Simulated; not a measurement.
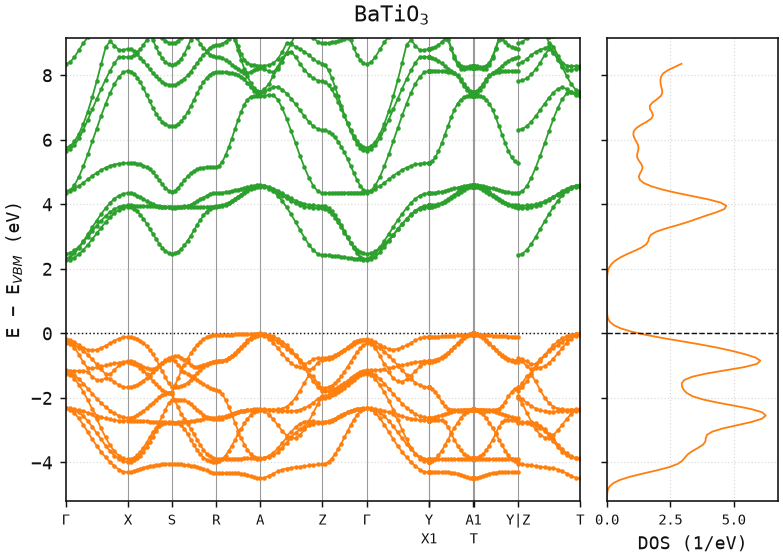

Band structure and density of states. Energies are counted from the top of the valence band. The DOS curve is built from the levels of the k mesh with Gaussians 0.55 eV wide, which also blur the band edges; ripples of that width can come from the mesh.

The material is BaTiO3, space group Amm2, 5 atoms in the primitive cell; a = 3.99 Å, b = 4.02 Å, c = 4.02 Å, α = 89.83°, β = 90.00°, γ = 90.00°.

r2SCAN, built-in PAW, no spin polarisation, no spin-orbit coupling, 7×7×7 k mesh, 500 eV cutoff, Fermi-Dirac smearing of 0.05 eV.

Q: Read off the fundamental gap and say whether it is direct.

A: A semiconductor. The gap along this path is 2.26 eV and indirect, from the valence-band top at A to the conduction-band bottom at Γ; the smallest direct gap is 2.44 eV, at Γ. At R the top valence band lies only 0.05 eV lower.

Q: How many bands meet at the valence-band top?

A: The top valence level at A is a single band, not degenerate (spin aside). The next level lies only 0.01 eV lower.

Q: How much do the top valence band and the lowest conduction band disperse along the path?

A: The top valence band spans 1.0 eV and the lowest conduction band 2.3 eV.

The PAW data sets were made with another functional. LDA, GGA and most meta-GGA functionals understate gaps. In reduced coordinates of the cell that was run, X is (0, 0.499, −0.499), S is (0, 0, −0.5), R is (−0.5, 0, −0.5), A is (−0.5, 0.499, −0.499), Z is (−0.5, 0, 0), Y is (0, −0.5, −0.5), X1 is (0, −0.499, −0.501), A1 is (−0.5, −0.499, −0.501) and T is (−0.5, −0.5, −0.5).

Cost: the r2SCAN band structure behind this (5 atoms in its input) took 14 s on 2 threads of Intel Xeon 6975P-C (Granite Rapids), with a peak memory of 0.61 GiB. The command was `dft run input.yaml --threads 2 --pin off --max-ram 5632MiB --backend cpu --events-out ev --progress --plain --runs-dir out`. The host was shared, and the program was a development build.
